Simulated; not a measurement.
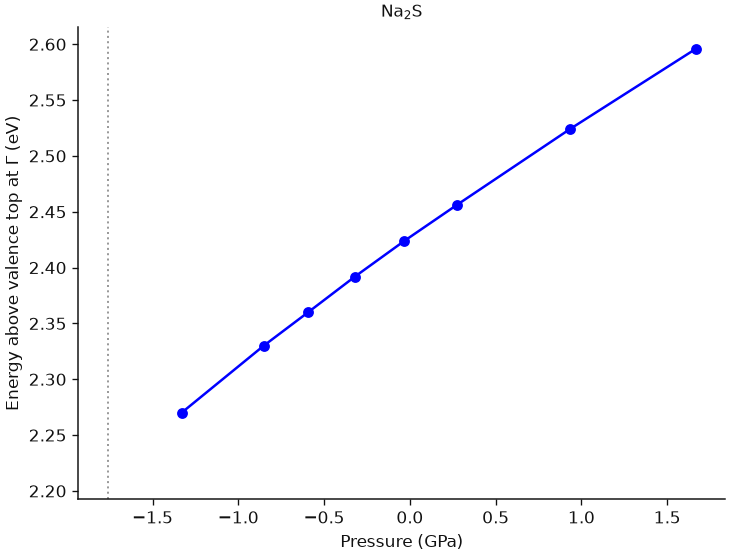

Lowest conduction level at Γ, counted from the valence-band top at Γ. One run is left out (dotted line).

System: antifluorite-type Na$_{2}$S, space group Fm-3m (No. 225), 3 atoms in the primitive cell. The cell is scaled uniformly. Level of theory: PBEsol, all-electron LAPW, no spin polarisation, no spin-orbit coupling, 8×8×8 k mesh.

| pressure | Γ (eV) | volume (Å³/atom) |
| --- | --- | --- |
| −1.3 GPa | 2.27 | 24.09 |
| −0.9 GPa | 2.33 | 23.62 |
| −0.6 GPa | 2.36 | 23.39 |
| −0.3 GPa | 2.39 | 23.16 |
| 0.0 GPa | 2.42 | 22.93 |
| 0.3 GPa | 2.46 | 22.70 |
| 0.9 GPa | 2.52 | 22.23 |
| 1.7 GPa | 2.60 | 21.77 |

Q: What does the missing run, at −1.8 GPa, give?

A: A fit through the other points gives 2.23 eV at Γ (a straight line). The run itself gives 2.21 eV, within 0.02 eV of the estimate.

LDA, GGA and most meta-GGA functionals understate gaps.

Run times: 9 timed runs behind this (inputs of 3 atoms) took 4.1 to 8.4 s of wall time each (median 6.4 s), on one thread of Arm Neoverse V1 or Intel Xeon 6975P-C (Granite Rapids). The hosts were shared, so the times are rough. The program was a development build.
